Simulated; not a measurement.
## Cu: a failed or faulty run and its cure

System: Cu (2 atoms in the cell).
Method of run 1: DFT, PBEsol, plane waves, PAW, Ueff = 4 eV on Cu f.

The structure derives from a Materials Project entry. Text and figures count atoms from 1; the logs count them from 0 in places.

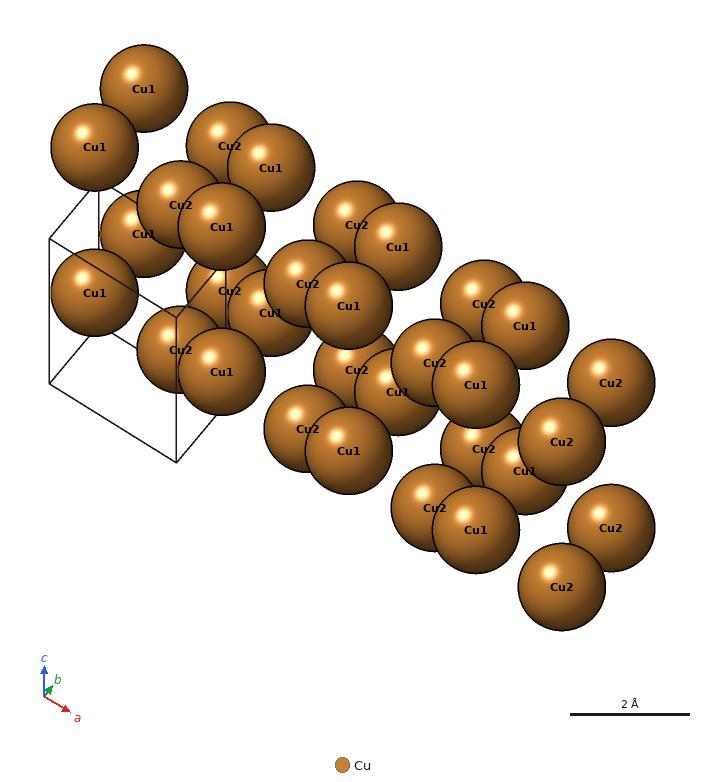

**Figure 1.** The structure (spheres-only view of the cell of the calculation, set on other vectors, repeated 4 × 2 × 2, seen slightly off an axis; atoms are numbered from 1 in the order of the input). An atom can appear more than once, as a periodic image.

**Input file, run 1**
```yaml
crystal:
  lattice:
    - [2.5205910259, 0.0, 0.0]
    - [-1.260295513, 2.182895861, 0.0]
    - [0.0, 0.0, 4.1165232698]
  atoms:
    - { symbol: Cu, position: [0.4077206489, 0.6666666667, 0.25] }
    - { symbol: Cu, position: [0.5922793511, 0.3333333333, 0.75] }
basis:
  ecutwfc: 420
kpoints:
  mp_grid: { grid: [30, 30, 14] }
hamiltonian:
  xc: pbesol
  hubbard: { sites: [{ species: Cu, l: f, u_eff: 4.0 }] }
scf:
  occupations: { method: gaussian, width: 0.15 }
  max_iter: 60
output:
  forces: true
  eigenvalues: true
  stress: true
```

Launched with:
```bash
dft run input.yaml --threads 2 --pin off --max-ram 5120MiB --backend cpu --events-out ev --progress --plain --runs-dir out
```

Hardware: 2 threads of Intel Xeon @ 2.50GHz (Skylake/Cascade Lake), 189 GiB of memory available, shared host.

**Output (run 1)**
```
Error: inconsistent input (hamiltonian.hubbard.sites[].l, hamiltonian.hubbard.sites[].shell): the file of Cu doesn't list 4f, and it can't be added: PBE doesn't bind the shell 4f of the free atom, whose level lies at +1.10 eV. Type an atom or ion with it (hamiltonian.pseudopotentials.projection_atoms), take another file or name another shell
```

Q: What went wrong, and how is the input to be mended?

A: A setting was made wrong on purpose: a U on a shell that isn't there (`hamiltonian.hubbard`). The program refused the input: “inconsistent input (hamiltonian.hubbard.sites[].l, hamiltonian.hubbard.sites[].shell): the file of Cu doesn't list 4f, and it can't be added: PBE doesn't bind the shell 4f of the free atom, whose level lies at +1.10 eV …”

A run of the same system that converges differs from this input as follows (lines with − go, lines with + come):
```diff
-  hubbard: { sites: [{ species: Cu, l: f, u_eff: 4.0 }] }
-  max_iter: 60
```

**Output, shortened to warnings, some set-up lines, iterations and results (run 2)**
```
Basis set: ecut = 420 eV, 451 PW (Γ), exchange–correlation on 36×36×60 points (8 copies of the dense FFT grid, shifted against one another)
Symmetry: 4 space group operations
k-points: 3616 of 12600
Initial density: superposition of atomic densities (neutral atoms: chi_scale 0, normalization atom), corrected by the library's trained network
[...]
SCF iter   1: F=—  HF=-13177.443207 eV  |F-HF|=—  |Δ(HF+E_count)|=         —  Δρ=2.17e-2  dr2=5.51e-2  ethr=1.77e-3  ⟨swp⟩=4.9  Hψ=305739  notcnv=0
SCF iter   2: F=—  HF=-13177.431468 eV  |F-HF|=—  |Δ(HF+E_count)|=   1.17e-2  Δρ=5.28e-3  dr2=3.61e-3  ethr=1.45e-4  ⟨swp⟩=2.5  Hψ=150981  notcnv=0  defer=58
SCF iter   3: F=—  HF=-13177.430726 eV  |F-HF|=—  |Δ(HF+E_count)|=   7.42e-4  Δρ=1.40e-3  dr2=2.51e-4  ethr=9.50e-6  ⟨swp⟩=1.1  Hψ=82861  notcnv=0  defer=58
SCF iter   4: F=—  HF=-13177.430633 eV  |F-HF|=—  |Δ(HF+E_count)|=   9.34e-5  Δρ=7.31e-5  dr2=3.77e-7  ethr=6.61e-7  ⟨swp⟩=2.5  Hψ=122069  notcnv=0  defer=58
SCF iter   5: F=—  HF=-13177.430630 eV  |F-HF|=—  |Δ(HF+E_count)|=   2.56e-6  Δρ=8.29e-6  dr2=4.33e-9  ethr=9.92e-10  ⟨swp⟩=2.0  Hψ=144193  notcnv=0  defer=58
SCF iter   6: F=-13177.430630 eV  HF=-13177.430630 eV  |F-HF|=2.55e-11  |Δ(HF+E_count)|=   7.43e-9  Δρ=3.87e-7  dr2=2.40e-11  ethr=1.14e-11  ⟨swp⟩=2.5  Hψ=294991  notcnv=0
SCF 1 converged in 6 iterations: F = -13177.430630 eV  dr2 = 2.40e-11
SCF converged after 6 iterations
Free energy (F): -13177.430630 eV
Harris-Foulkes:  -13177.430630 eV  (|F-HF|=2.55e-11)
Internal energy: -13177.424142 eV  (E = F + TS)
E sigma→0 (E₀):  -13177.427386 eV
Entropy (-TS):   -0.006488 eV (-3.244 meV/atom)
Fermi energy:    17.493283 eV
--- Per-component energies (eV) ---
  E_band       = -692.182122
  E_kinetic    = 601.536212
  E_local      = -7961.498818  (includes V_loc(G=0)·N_el)
  E_nonlocal   = 782.496345
  E_hartree    = 3507.208067
  E_xc         = -178.841539
  E_vxc        = -231.831628  (∫ρ·V_xc dr)
  E_paw        = -3251.846031  (= ΣΔE_a)
  E_vpaw       = -897.301175  (= ΣTr[D̂ρ^β])
  E_aug_tail   = 0.000533  (compensation charges beyond the density's cutoff)
  E_ewald      = -6676.891316
  E_core_change = 0.412404  (= ΣΔE_core)
  E_smearing   = -0.006488  (= −TS)
  E_closure    = 0.000000  (closes the sum)
  Σ components = -13177.430630   (vs F -13177.430630, Δ=0.00e0)
--- Forces (eV/Å), atoms counted from 1 ---
  atom   1  Cu    -0.52206774     0.28862806     0.00000000
  atom   2  Cu     0.52206774    -0.28862806     0.00000000
  max |Σ_I F_I| component: 0.00e0 eV/Å
--- Stress (GPa, compression-positive) ---
       -1.302756      -4.497182       0.000000
       -4.497182       0.096552       0.000000
        0.000000       0.000000       7.086712
  P = ⅓ Tr σ = 1.9602 GPa (19.602 kbar)
```

**The two runs side by side**

| quantity | run 1 | run 2 |
| --- | --- | --- |
| outcome | refused | converged |
| free energy per atom (eV) | – | −6588.7153 |
| gap on the mesh (eV) | – | 0.00 |
| pressure (GPa) | – | 1.96 |
| volume per atom (Å³) | – | 11.32 |
| largest force (eV/Å) | – | 0.597 |
| SCF iterations | – | 6 |
| irreducible k-points | – | 3616 |
| plane waves at Γ | – | 451 |
